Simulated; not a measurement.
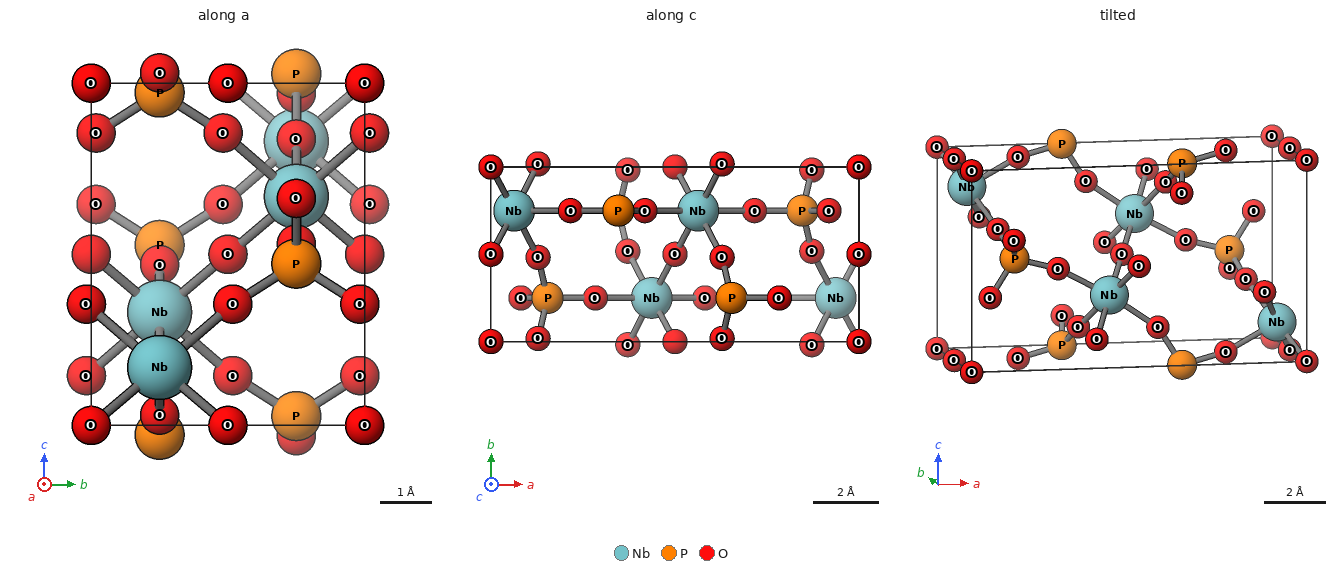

Ball-and-stick representation of a periodic structure, projected along the a axis, along the c axis and slightly off an axis. Lines trace the edges of the conventional unit cell.

Size of the cell: a = 11.39 Å, b = 5.40 Å, c = 6.76 Å, α = 90.00°, β = 90.00°, γ = 90.00°.

Bond cut-offs: Nb–O up to 2.52 Å, O–P up to 2.01 Å (cut-off distances).

> Read off the composition.

NbPO₅. The cell holds 4 Nb, 4 P, 20 O, counting shared atoms by their share.

> Describe the environment of the P atoms.

Each P has four O in a tetrahedral arrangement at about 1.5 Å.

> What does the coordination shell of Nb look like?

Each Nb has six O in a distorted octahedral arrangement at about 1.9 to 2.1 Å.

> What extended units do the bonds make?

The bonds build a three-dimensional framework.

Origin of the cell: a structure listed in the Materials Project. Earlier steps of the study may have refined or changed the cell and positions. It was run through an electronic-structure code as a DFT input.

At this level of theory the cell isn't at rest (force components up to 1.0 eV/Å), so its distances can differ from those at equilibrium, the more so the softer the solid.

Run time: the run behind this (28 atoms in its input) took 76 s on one thread of Intel Xeon Platinum 8488C (Sapphire Rapids). Launch command: `dft run input.yaml --threads 1 --pin off --max-ram 2560MiB --backend cpu --events-out ev --progress --plain --runs-dir out`. The host was shared, and the program was a development build.
